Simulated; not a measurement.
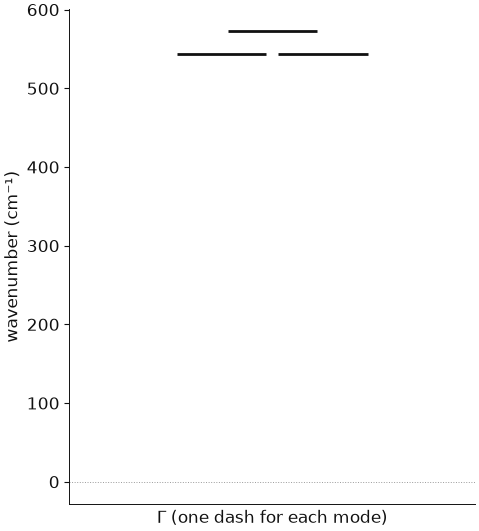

The plot gives the computed zone-centre optical phonon frequencies (the three acoustic modes are left out) for TaN, space group P-6m2 (No. 187).

Structure:
```
CELL_PARAMETERS angstrom
2.91038 0.00000 0.00000
-1.45519 2.52046 0.00000
0.00000 0.00000 2.85898
ATOMIC_POSITIONS crystal
Ta 0.33333 0.66667 0.50000
N 0.00000 0.00000 0.00000
```

Method: harmonic phonon frequencies at the zone centre with atoms at rest in the given cell, without the long-range term of polar modes, the three translations left out, imaginary frequencies are negative; plane waves with PAW datasets, Γ-centred k mesh. Level: PBEsol, no spin polarisation.

- wave cutoff: 420 eV
- k mesh: 18×18×14
- occupations: Fermi–Dirac
- smearing width: 0.15 eV
- pressure: 5 GPa
- phonon method: linear response

This calculation gives: highest mode 572.4 cm⁻¹ and lowest optical mode 543.0 cm⁻¹.

Now the cell is compressed by 1.5 % in volume, to 10.33 Å³/atom, with shape and atoms relaxed (pressure 11 GPa against 5). Predict the effect.

The highest mode rises from 572.4 to 591.3 cm⁻¹ (+3.3 %) and the lowest optical mode rises from 543.0 to 556.7 cm⁻¹ (+2.5 %). The shift of the highest mode amounts to a Grüneisen parameter of 2.14.

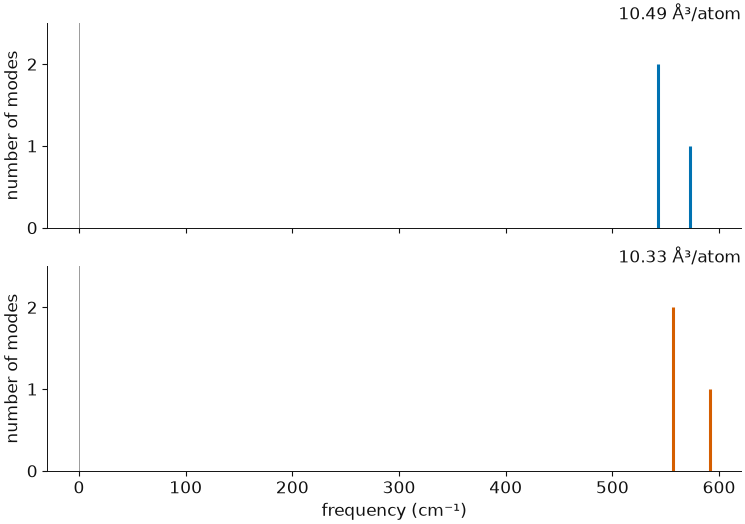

The two results together.

For both, limits of the calculation: metal sensitive to the k mesh.

Two timed runs behind this (PBEsol phonon) took 2.1 min of wall time each, on one thread of AMD EPYC 7R43 (Zen 3). Launch command: `dft run input.yaml --threads 1 --pin off --max-ram 3072MiB --backend cpu --events-out ev --progress --plain --runs-dir out`. The hosts were shared with other jobs. The program was a development build.
